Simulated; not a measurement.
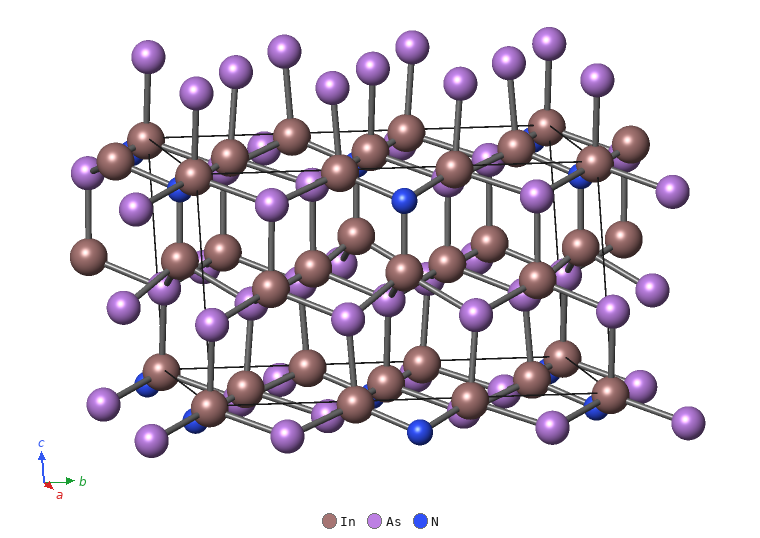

The crystal in a ball-and-stick representation, seen slightly off an axis. Thin lines show the conventional unit cell, with boundary atoms drawn in all their periodic places. Every bond is drawn to its end, so some atoms lie outside the box.

State composition, symmetry and coordination.

Chemical formula In$_{6}$As$_{5}$N. The atoms follow space group Cm (No. 8); the Bravais lattice is base-centred monoclinic. Cell content 12 In, 10 As, 2 N; Z = 2. Each As atom has four In in a distorted tetrahedral arrangement around it. The coordination shell of N holds four In in a tetrahedral arrangement. The sticks give these coordination numbers: In 4. The bonds build a three-dimensional framework.

It goes back to a structure listed in the Materials Project, with elements exchanged, so it need not be a known form of the compound. The geometry was optimised with the program, DFT PBE, scalar-relativistic, plane waves, PAW.

The PBE cell relaxation behind this (12 atoms in its input) took 17 min on 2 threads of Arm Neoverse V1, with a peak memory of 1.6 GiB. The host was shared with other jobs. The program was a development build.
